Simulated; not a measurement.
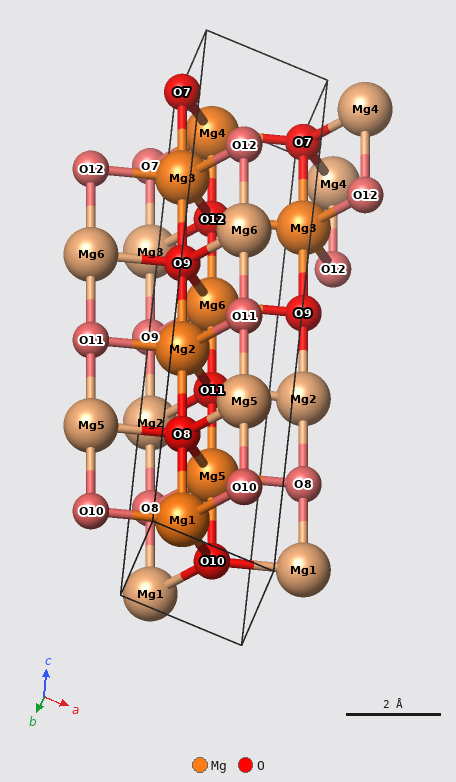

Figure 1. The input geometry of run A (ball-and-stick view of the cell of the calculation, set on other vectors, seen at an oblique angle; neighbours outside the cell are drawn fainter; atoms are numbered from 1 in the order of the input). An atom can appear more than once, as a periodic image. Near neighbours in the periodic cell (some may lie outside the picture): Mg has 4 O at 1.99 to 2.07 Å; Mg has 5 O at 1.99 to 2.07 Å; O has 4 Mg at 1.99 to 2.07 Å; O has 5 Mg at 1.99 to 2.07 Å.

**Two runs on MgO**

System: MgO (P-1, 12 atoms in the cell).
Method of run A: DFT, LDA, plane waves, PAW, PAW set soft_1, no spin polarisation.

The structure derives from a Materials Project entry. Text and figures count atoms from 1; the logs count them from 0 in places.

### The input, run A
```yaml
crystal:
  lattice:
    - [-3.4517839558, 0.0, 0.0]
    - [-1.7258919779, -2.9893325941, 0.0]
    - [-0.7670631013, -1.328592264, 12.4189476803]
  atoms:
    - { symbol: Mg, position: [0.6666666667, 0.6296222222, 0.08335] }
    - { symbol: Mg, position: [0.6666666667, 0.4814740741, 0.4166833333] }
    - { symbol: Mg, position: [0.6666666667, 0.3333259259, 0.7500166667] }
    - { symbol: Mg, position: [0.3333333333, -0.0740814815, 0.9166833333] }
    - { symbol: Mg, position: [0.3333333333, 0.2222148148, 0.2500166667] }
    - { symbol: Mg, position: [0.3333333333, 0.0740666667, 0.58335] }
    - { symbol: O, position: [0.6666666667, 0.2592518519, 0.9166833333] }
    - { symbol: O, position: [0.6666666667, 0.5555481481, 0.2500166667] }
    - { symbol: O, position: [0.6666666667, 0.4074, 0.58335] }
    - { symbol: O, position: [0.3333333333, 0.2962888889, 0.08335] }
    - { symbol: O, position: [0.3333333333, 0.1481407407, 0.4166833333] }
    - { symbol: O, position: [0.3333333333, -7.4074e-06, 0.7500166667] }
basis:
  ecutwfc: "450 eV"
kpoints:
  mp_grid: { grid: [8, 8, 2] }
hamiltonian:
  xc: lda
  pseudopotentials: { kind: paw, paw: { folder: soft_1 } }
scf:
  occupations: { method: gaussian, width: 0.05 }
  eigensolver: { kind: davidson }
  convergence: { dr2_threshold: 1.0e-09 }
output:
  forces: true
  eigenvalues: true
  stress: true
```

Launched with:
```bash
dft run input.yaml --threads 2 --pin off --max-ram 4096MiB --backend cpu --events-out ev --progress --plain --runs-dir out
```

Hardware: 2 threads of Intel Xeon @ 2.50GHz (Skylake/Cascade Lake), 189 GiB of memory available, shared host.

### Output, shortened to warnings, some set-up lines, iterations and results (run A)
```
Warning: [file] the record states the generating functional pbe (its physics header spells it `PBE`), which answers neither for hamiltonian.xc's functional nor for the lda family's — results may be inconsistent (PPs are generated against a specific XC)
Warning: [file] the record states the generating functional pbe (its physics header spells it `PBE`), which answers neither for hamiltonian.xc's functional nor for the lda family's — results may be inconsistent (PPs are generated against a specific XC)
Basis set: ecut = 450 eV, 2731 PW (Γ)
Symmetry: 2 space group operations
k-points: 68 of 128
Initial density: superposition of atomic densities (chi_scale 0.1, normalization cell, long waves kept (reshape's long-wave potential 0.00 eV rms))
[...]
SCF iter   1: F=—  HF=-14757.969581 eV  |F-HF|=—  |Δ(HF+E_count)|=         —  Δρ=6.67e-2  dr2=4.43e0  ethr=1.00e-1  ⟨swp⟩=6.7  Hψ=12383  notcnv=0
SCF iter   2: F=—  HF=-14757.244785 eV  |F-HF|=—  |Δ(HF+E_count)|=   7.25e-1  Δρ=3.47e-2  dr2=1.55e0  ethr=4.62e-3  ⟨swp⟩=4.3  Hψ=9393  notcnv=0  defer=60
SCF iter   3: F=—  HF=-14756.971102 eV  |F-HF|=—  |Δ(HF+E_count)|=   2.74e-1  Δρ=6.08e-3  dr2=6.48e-2  ethr=6.80e-5  ⟨swp⟩=5.0  Hψ=18988  notcnv=0  defer=85
SCF iter   4: F=—  HF=-14756.955319 eV  |F-HF|=—  |Δ(HF+E_count)|=   1.58e-2  Δρ=1.80e-3  dr2=3.63e-3  ethr=6.75e-5  ⟨swp⟩=4.9  Hψ=9444  notcnv=0  defer=86
SCF iter   5: F=—  HF=-14756.956637 eV  |F-HF|=—  |Δ(HF+E_count)|=   1.32e-3  Δρ=3.89e-4  dr2=1.14e-4  ethr=3.78e-6  ⟨swp⟩=3.0  Hψ=8128  notcnv=0
SCF iter   6: F=—  HF=-14756.956659 eV  |F-HF|=—  |Δ(HF+E_count)|=   2.20e-5  Δρ=1.02e-4  dr2=9.07e-6  ethr=1.19e-7  ⟨swp⟩=4.0  Hψ=9712  notcnv=0
SCF iter   7: F=—  HF=-14756.956660 eV  |F-HF|=—  |Δ(HF+E_count)|=   1.80e-6  Δρ=2.21e-5  dr2=4.22e-7  ethr=9.45e-9  ⟨swp⟩=3.0  Hψ=8843  notcnv=0
SCF iter   8: F=—  HF=-14756.956660 eV  |F-HF|=—  |Δ(HF+E_count)|=   9.09e-8  Δρ=5.61e-6  dr2=3.21e-8  ethr=4.39e-10  ⟨swp⟩=4.0  Hψ=10368  notcnv=0
SCF iter   9: F=—  HF=-14756.956660 eV  |F-HF|=—  |Δ(HF+E_count)|=   1.25e-8  Δρ=1.60e-6  dr2=5.26e-9  ethr=3.35e-11  ⟨swp⟩=3.0  Hψ=8730  notcnv=0
SCF iter  10: F=-14756.956660 eV  HF=-14756.956660 eV  |F-HF|=3.38e-10  |Δ(HF+E_count)|=   1.16e-9  Δρ=4.31e-7  dr2=4.24e-10  ethr=5.48e-12  ⟨swp⟩=3.0  Hψ=8155  notcnv=0
SCF 1 converged in 10 iterations: F = -14756.956660 eV  dr2 = 4.24e-10
  Residual-converged pass: ⟨swp⟩=3.0  Hψ=10076  notcnv=0  max |occ|·‖R‖ = 6.1e-7 eV (tolerance 6.7e-7 eV)  dr2=4.19e-10  dr2_onsite=1.27e-11  max |Δocc| = 5.9e-249
SCF converged after 10 iterations
Free energy (F): -14756.956660 eV
Harris-Foulkes:  -14756.956660 eV  (|F-HF|=3.38e-10)
Internal energy: -14756.956660 eV  (E = F + TS)
E sigma→0 (E₀):  -14756.956660 eV
Fermi energy:    7.963242 eV
--- Per-component energies (eV) ---
  E_band       = -1932.008777
  E_kinetic    = 1453.317749
  E_local      = -11317.260648  (includes V_loc(G=0)·N_el)
  E_nonlocal   = 1498.355344
  E_hartree    = 3860.882026
  E_xc         = -593.137606
  E_vxc        = -765.171442  (∫ρ·V_xc dr)
  E_paw        = -2586.127629  (= ΣΔE_a)
  E_vpaw       = -523.017969  (= ΣTr[D̂ρ^β])
  E_aug_tail   = 0.004426  (compensation charges beyond the density's cutoff)
  E_ewald      = -7074.474728
  E_core_change = 1.484405  (= ΣΔE_core)
  E_smearing   = -0.000000  (= −TS)
  E_closure    = -0.000000  (closes the sum)
  Σ components = -14756.956660   (vs F -14756.956660, Δ=0.00e0)
--- Forces (eV/Å), atoms counted from 1 ---
  atom   1  Mg    -1.00435797     1.08057027     2.40227703
  atom   2  Mg     0.00214863    -0.00097989     0.00278616
  atom   3  Mg    -0.03927582     0.00233563    -0.06083063
  atom   4  Mg     1.00435797    -1.08057027    -2.40227703
  atom   5  Mg     0.03927582    -0.00233563     0.06083063
  atom   6  Mg    -0.00214863     0.00097989    -0.00278616
  atom   7  O     -1.34410048     0.19670096    -1.27234315
  atom   8  O      0.06012113    -0.02711794    -0.01910161
  atom   9  O     -0.00058658     0.00089219    -0.00252114
  atom  10  O      1.34410048    -0.19670096     1.27234315
  atom  11  O      0.00058658    -0.00089219     0.00252114
  atom  12  O     -0.06012113     0.02711794     0.01910161
  max |Σ_I F_I| component: 4.82e-16 eV/Å
--- Stress (GPa, compression-positive) ---
       -1.173353      -3.730920       1.684528
       -3.730920      -6.049716       2.033827
        1.684528       2.033827       9.904141
  P = ⅓ Tr σ = 0.8937 GPa (8.937 kbar)
```

For run B the input was changed thus:
```diff
-  ecutwfc: "450 eV"
+  ecutwfc: 520.0
-  eigensolver: { kind: davidson }
-  convergence: { dr2_threshold: 1.0e-09 }
```

How does run B compare with run A?

The free energy of run B is 0.6 meV per atom lower, which comes mainly from the change of cutoff or grids; a solver setting shouldn't move a converged energy. More plane waves can only lower the energy of a fixed Hamiltonian, so the higher cutoff gives the lower value. The SCF takes 8 iterations against 10. The plane waves at Γ go from 2731 to 3437. On the same kind of shared host run B took about 0.69 times as long.

### Output, shortened to warnings, some set-up lines, iterations and results (run B)
```
Warning: [file] the record states the generating functional pbe (its physics header spells it `PBE`), which answers neither for hamiltonian.xc's functional nor for the lda family's — results may be inconsistent (PPs are generated against a specific XC)
Warning: [file] the record states the generating functional pbe (its physics header spells it `PBE`), which answers neither for hamiltonian.xc's functional nor for the lda family's — results may be inconsistent (PPs are generated against a specific XC)
Basis set: ecut = 520 eV, 3437 PW (Γ)
Symmetry: 2 space group operations
k-points: 68 of 128
Initial density: superposition of atomic densities (chi_scale 0.1, normalization cell, long waves kept (reshape's long-wave potential 0.00 eV rms))
[...]
SCF iter   1: F=—  HF=-14758.135587 eV  |F-HF|=—  |Δ(HF+E_count)|=         —  Δρ=6.65e-2  dr2=4.45e0  ethr=3.10e-3  ⟨swp⟩=7.1  Hψ=18087  notcnv=0  defer=60
SCF iter   2: F=—  HF=-14757.269451 eV  |F-HF|=—  |Δ(HF+E_count)|=   8.66e-1  Δρ=3.48e-2  dr2=1.55e0  ethr=3.10e-3  ⟨swp⟩=2.8  Hψ=7340  notcnv=0  defer=411
SCF iter   3: F=—  HF=-14756.973682 eV  |F-HF|=—  |Δ(HF+E_count)|=   2.96e-1  Δρ=5.62e-3  dr2=5.46e-2  ethr=1.61e-3  ⟨swp⟩=3.5  Hψ=6854  notcnv=0  defer=411
SCF iter   4: F=—  HF=-14756.963143 eV  |F-HF|=—  |Δ(HF+E_count)|=   1.05e-2  Δρ=1.57e-3  dr2=3.09e-3  ethr=5.69e-5  ⟨swp⟩=3.0  Hψ=7068  notcnv=0  defer=207
SCF iter   5: F=—  HF=-14756.963970 eV  |F-HF|=—  |Δ(HF+E_count)|=   8.26e-4  Δρ=3.57e-4  dr2=1.29e-4  ethr=3.22e-6  ⟨swp⟩=1.8  Hψ=4624  notcnv=0  defer=207
SCF iter   6: F=—  HF=-14756.963995 eV  |F-HF|=—  |Δ(HF+E_count)|=   2.58e-5  Δρ=8.33e-5  dr2=4.90e-6  ethr=1.34e-7  ⟨swp⟩=2.0  Hψ=5289  notcnv=0  defer=207
SCF iter   7: F=—  HF=-14756.963996 eV  |F-HF|=—  |Δ(HF+E_count)|=   2.60e-7  Δρ=1.26e-5  dr2=1.75e-7  ethr=5.10e-9  ⟨swp⟩=2.0  Hψ=5468  notcnv=0  defer=207
SCF iter   8: F=-14756.963996 eV  HF=-14756.963996 eV  |F-HF|=1.13e-8  |Δ(HF+E_count)|=   1.05e-8  Δρ=3.72e-6  dr2=1.55e-8  ethr=1.04e-10  ⟨swp⟩=12.0  Hψ=16339  notcnv=0
SCF 1 converged in 8 iterations: F = -14756.963996 eV  dr2 = 1.55e-8
SCF converged after 8 iterations
Free energy (F): -14756.963996 eV
Harris-Foulkes:  -14756.963996 eV  (|F-HF|=1.13e-8)
Internal energy: -14756.963996 eV  (E = F + TS)
E sigma→0 (E₀):  -14756.963996 eV
Fermi energy:    7.963419 eV
--- Per-component energies (eV) ---
  E_band       = -1932.048465
  E_kinetic    = 1452.954438
  E_local      = -11317.185196  (includes V_loc(G=0)·N_el)
  E_nonlocal   = 1498.692419
  E_hartree    = 3860.864022
  E_xc         = -593.045698
  E_vxc        = -765.050218  (∫ρ·V_xc dr)
  E_paw        = -2586.254911  (= ΣΔE_a)
  E_vpaw       = -523.191260  (= ΣTr[D̂ρ^β])
  E_aug_tail   = 0.001253  (compensation charges beyond the density's cutoff)
  E_ewald      = -7074.474728
  E_core_change = 1.484405  (= ΣΔE_core)
  E_smearing   = -0.000000  (= −TS)
  E_closure    = 0.000000  (closes the sum)
  Σ components = -14756.963996   (vs F -14756.963996, Δ=0.00e0)
--- Forces (eV/Å), atoms counted from 1 ---
  atom   1  Mg    -1.00436340     1.08053532     2.40219078
  atom   2  Mg     0.00215087    -0.00098094     0.00276820
  atom   3  Mg    -0.03927059     0.00233422    -0.06081020
  atom   4  Mg     1.00436340    -1.08053532    -2.40219078
  atom   5  Mg     0.03927059    -0.00233422     0.06081020
  atom   6  Mg    -0.00215087     0.00098094    -0.00276820
  atom   7  O     -1.34424942     0.19674652    -1.27226230
  atom   8  O      0.06014407    -0.02711660    -0.01904166
  atom   9  O     -0.00058523     0.00089185    -0.00254165
  atom  10  O      1.34424942    -0.19674652     1.27226230
  atom  11  O      0.00058523    -0.00089185     0.00254165
  atom  12  O     -0.06014407     0.02711660     0.01904166
  max |Σ_I F_I| component: 2.50e-16 eV/Å
--- Stress (GPa, compression-positive) ---
       -1.167747      -3.731025       1.685049
       -3.731025      -6.043957       2.033666
        1.685049       2.033666       9.911178
  P = ⅓ Tr σ = 0.8998 GPa (8.998 kbar)
```

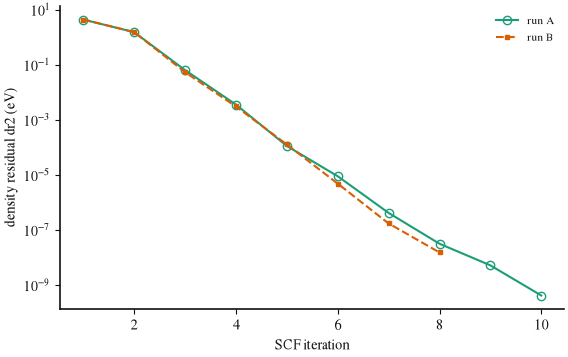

Figure 2. Convergence of the two runs: density residual dr2 against the SCF iteration. Run A takes 10 iterations in all, and run B takes 8.

### The two runs side by side

| quantity | run A | run B |
| --- | --- | --- |
| outcome | converged | converged |
| free energy per atom (eV) | −1229.7464 | −1229.7470 |
| gap on the mesh (eV) | 2.36 | 2.36 |
| pressure (GPa) | 0.89 | 0.90 |
| largest force (eV/Å) | 2.819 | 2.819 |
| SCF iterations | 10 | 8 |
| irreducible k-points | 68 | 68 |
| plane waves at Γ | 2731 | 3437 |
| wall time (shared host) | 49 s | 34 s |

For both runs: Warnings: the PAW datasets were made with another functional.
